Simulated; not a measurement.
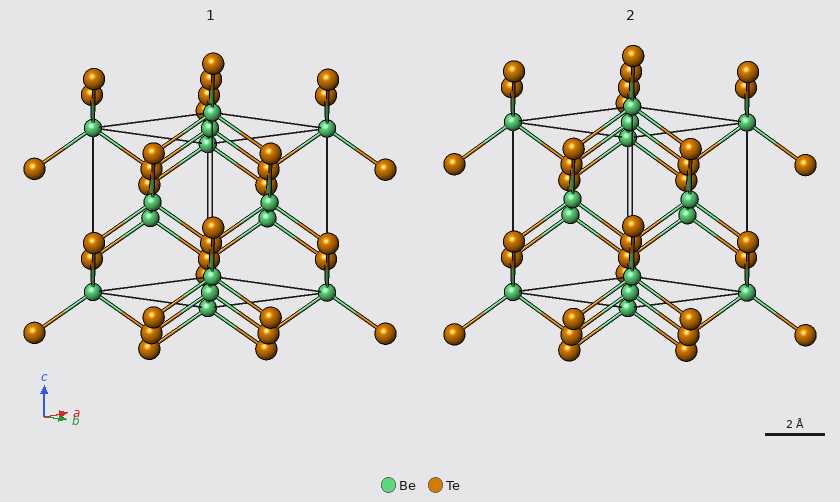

Two geometries of a crystal of BeTe (built on the measured structure type) at its r2SCAN-relaxed geometry: one is the relaxed structure, the other was perturbed away from it. A ball-and-stick model of the conventional cell (4 times the calculation's cell), seen from a free direction. Lengths and directions refer to the drawn axes.

Computed with an electronic-structure code, DFT, r2SCAN, plane waves, PAW. (plane-wave cutoff 500 eV; k-point mesh 8 × 8 × 8; occupations fixed; no spin polarisation)

Q: Which one is perturbed?

A: Structure 2 is the perturbed one. The cell is strained by +3.7 % along c and none across it (volume +3.7 %). The atoms were relaxed with r2SCAN under that strain, and this is a single point on that geometry. Energy change: +9.7 meV per atom. The pressure goes from 0.0 to −2.0 GPa. The principal stresses (compression positive) are −3.6 GPa along c and −1.2 GPa across it. All forces vanish by symmetry. Near-neighbour distances before and after: Be–Te 2.450 → 2.480 Å. The space group (tolerance 0.01 Å) goes from F-43m (No. 216) to I-4m2 (No. 119).

Time and hardware: of two timed runs behind this (r2SCAN single point; inputs of 2 atoms), the shorter needed 1.6 s of wall time and the longer 4.2 s, on 4 threads of Arm Neoverse V1. The hosts were shared with other jobs. The program was a development build.
